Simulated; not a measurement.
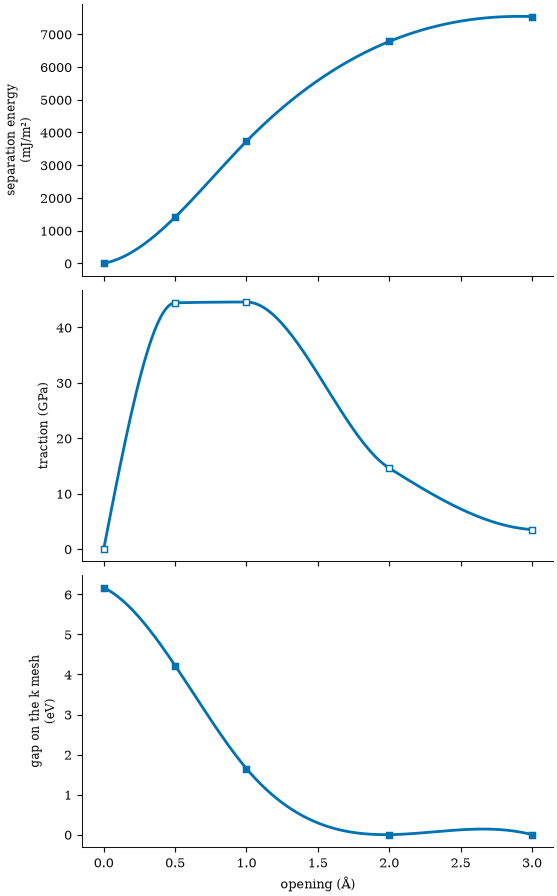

Plotted: separation energy, traction and gap on the k mesh against opening for Al₂O₃, space group R-3 (No. 148).

Structure:
```xyz
20
Lattice="-4.7713 0.0000 0.0000 -2.3857 -4.1321 0.0000 -2.3857 -1.3774 8.8618" Properties=species:S:1:pos:R:3 pbc="T T T"
Al   -1.9533   -1.1277    7.2556
Al   -4.3389   -2.5051    2.8247
Al   -1.9533   -1.1277    0.6092
Al   -6.7246   -3.8824    5.0401
Al   -1.9533   -1.1277    3.1836
Al   -6.7246   -3.8824    7.6145
Al   -4.3389   -2.5051    6.8967
Al   -6.7246   -3.8824    2.4658
O    -8.4260   -3.7964    8.2528
O    -3.6546   -1.0416    3.8219
O    -5.2642   -1.1807    1.8275
O    -5.2642   -3.9355    6.2584
O    -2.7294   -2.3660    1.8275
O    -5.1151   -0.9886    6.2584
O    -5.9485   -5.3989    8.2528
O    -5.9485   -2.6442    3.8219
O    -5.7994   -2.4521    8.2528
O    -3.4137   -3.8294    3.8219
O    -5.0232   -3.9685    1.8275
O    -2.6376   -2.5912    6.2584
```

Method: rigid opening of a crystal across a plane by lengthening cell vector c along the normal, one cut a cell, unrelaxed, by plane-wave density functional theory with PAW datasets, free energies less that of the undisturbed cell; scalar-relativistic. Level: LDA, no spin polarisation.

wave cutoff 420 eV; k mesh 6×6×3; occupations Gaussian; smearing width 0.05 eV; k shift (0, 0, 0) (mesh steps); start relaxed; height of the cut 0 (fraction of cell vector c).

### Read off the course of the separation energy.

It rises from 0.0 mJ/m² at opening 0.0 Å to 7541.4 mJ/m² at 3.0 Å.

### How does the traction vary with opening?

It goes from 0.01 GPa at opening 0.0 Å to 3.52 GPa at 3.0 Å, not monotonically, with a high of 44.59 GPa at 1.0 Å.

### Does the gap close anywhere in the range?

It is zero at opening 2.0 Å and 3.0 Å and open elsewhere, at most 6.169 eV at 0.0 Å.

Note: gap closes along the scan on a mesh chosen for the insulator; odd k mesh can miss points on the zone edge.

Time and hardware: 5 of the runs behind this (LDA single point; inputs of 20 atoms) needed 34 to 64 s of wall time each (median 56 s), on 2 threads of Intel Xeon Platinum 8259CL (Skylake/Cascade Lake). Launch command: `dft run input.yaml --threads 2 --pin off --max-ram 5120MiB --backend cpu --events-out ev --progress --plain --runs-dir out`. The hosts were shared with other jobs. The program was a development build.
